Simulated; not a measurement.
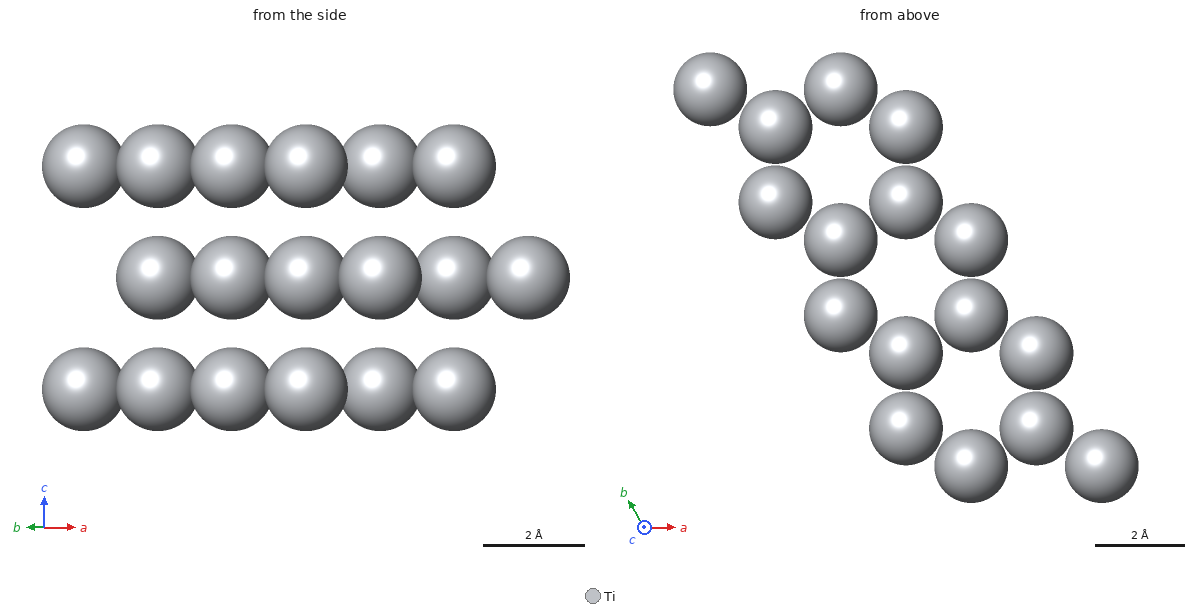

A spheres-only picture of a periodic slab, seen from the side and from above. The surface normal points up in side views; the vacuum is left out. 1×2 cells are drawn in the plane, with atoms at the edges repeated.

The cell holds 12 Ti. The slab was cut from bulk Ti (P6_3/mmc).

> What height do the atoms span?

About 4.4 Å from the lowest to the highest atom.

> Write the layer sequence, upper face first.

Three planes: Ti / Ti / Ti.

> Which (hkl) is this?

(0 0 1).

Theory: DFT r2SCAN, scalar-relativistic, plane waves, PAW. Numerical settings: E_cut = 500 eV, Brillouin-zone sampling on a 6×6×1 mesh, Gaussian smearing of 0.1 eV, no spin polarisation.

> How much energy takes an electron from the Fermi level to the vacuum on each side?

4.52 eV on both faces.

Starting structure: a structure based on an entry of the Crystallography Open Database, from which, or from its relaxed cell, a slab was cut. The atoms were relaxed in a fixed cell with DFT r2SCAN, scalar-relativistic, plane waves, PAW, but for four held in place.

The r2SCAN relaxation behind this (12 atoms in its input) took 49 s of wall time on 4 threads of Intel Xeon 6975P-C (Granite Rapids), with a peak memory of 2.8 GiB. The host was shared, so the time is rough. The program was a development build.
